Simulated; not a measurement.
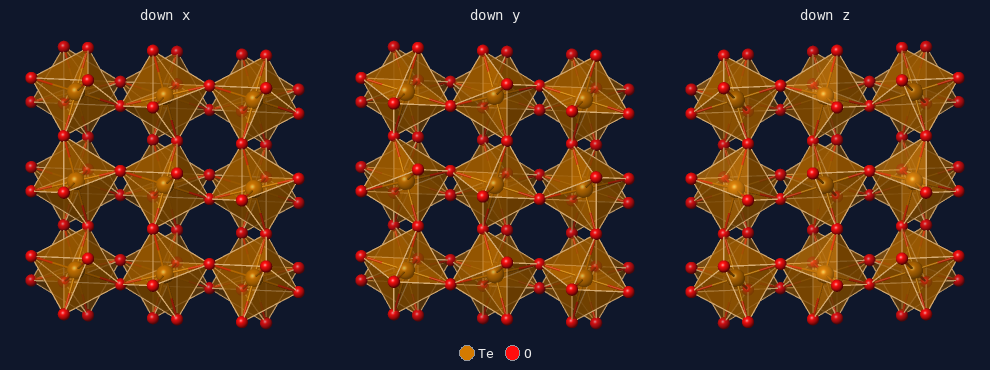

Blocks of 3 × 3 × 3 octahedra, seen down the three pseudocubic axes x, y and z (centre-to-centre directions).

System TeO3 (space group R-3c, No. 167); source of the atomic positions: coordinates from a relaxation with the program, DFT, PAW plane waves, pbe.

> Which atoms centre the octahedra, which link them, and which fill the cavities?

Te at the centres, O at the shared corners, nothing in the cavities: a perovskite-type framework of corner-sharing octahedra with the large cavities empty (ReO3 type).

> Which views show in-phase and which out-of-phase tilting?

About x: out of phase, 14.5°; about y: out of phase, 14.5°; about z: out of phase, 14.5°. Glazer symbol a⁻a⁻a⁻ (angles are the components of the best-fitting rigid rotation, averaged over the octahedra).

> What are the Te–O–Te angles?

Te–O–Te angles along x: 138.9°; along y: 138.9°; along z: 138.9°.

Run time: the run behind this (8 atoms in its input) took 71 s (wall time) on 2 threads of Arm Neoverse V1, with a peak memory of 0.44 GiB. The host was shared with other jobs. The program was a development build.
